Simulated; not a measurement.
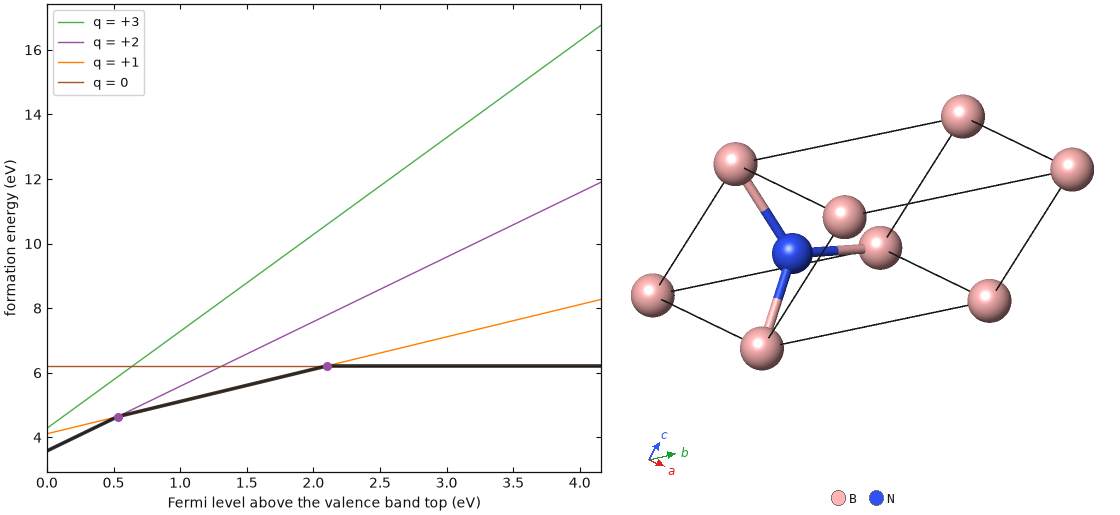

The picture above shows the formation energy of each charge state against the Fermi level for interstitial (added B) in BN. The thick line follows the lowest charge state; the axis spans the host's computed gap. The cell is drawn beside the plot.

Cell as given: a = 3.599 Å, b = 3.599 Å, c = 3.599 Å, α = 40.76°, β = 40.76°, γ = 40.76°; 2 atoms.

Method: charge states of a point defect in a periodic supercell, each relaxed, energies over the elements' standard states with the Fermi level at the host's valence band top, point-charge and potential alignment terms added, no band filling term, levels over that top; plane waves with PAW datasets; energies extrapolated to zero smearing. Level: PBE with D3(BJ), allowed.

```json
{"setting": "host atoms in supercell", "value": "32"}
{"setting": "wave cutoff", "value": "420 eV"}
{"setting": "k mesh", "value": "2×2×2"}
{"setting": "occupations", "value": "Gaussian"}
{"setting": "smearing width", "value": "0.01 eV"}
{"setting": "k shift", "value": "(0.5, 0.5, 0.5) (mesh steps)"}
{"setting": "start displacement", "value": "0.06 Å"}
{"setting": "defect kind", "value": "interstitial"}
{"setting": "removed element", "value": "none"}
{"setting": "added element", "value": "B"}
{"setting": "defect place", "value": "(0.4375, 0.5, 0.625) (fraction of the host cell vector)"}
{"setting": "host gap", "value": "4.161 eV"}
{"setting": "static dielectric xx yy zz", "value": "(6.6, 6.6, 3.09)"}
```

> At which Fermi levels does the stable charge change?

The stable charge changes at 0.53 eV (+2/+1) and 2.10 eV (+1/0) above the valence band top.

> Which charge is stable in p-type, intrinsic and n-type conditions?

Of the charges run, the lowest is +2 at the valence band top, +1 at mid-gap and 0 at the conduction band bottom, 4.16 eV higher.

> What is the formation energy at mid-gap?

With the Fermi level at mid-gap the formation energy is 6.2 eV against the elements' standard states.

Note: charged cell in a neutralising background; coarse k mesh; potential alignment in doubt; random start near the defect, other minima possible; small supercell.

Wall times: PBE+D3(BJ) single point (32 atoms), 1.3 s on 4 threads of Intel Xeon Platinum 8259CL (Skylake/Cascade Lake); PBE+D3(BJ) relaxation (4 runs, 33 atoms), 21 s to 1.9 min each on 4 threads of Intel Xeon 6975P-C (Granite Rapids). Launch command: `dft run input.yaml --threads 4 --pin off --max-ram 10240MiB --backend cpu --events-out ev --progress --plain --runs-dir out`. Each time covers all that its run computed. The machines were shared with other jobs. The program was a development build.
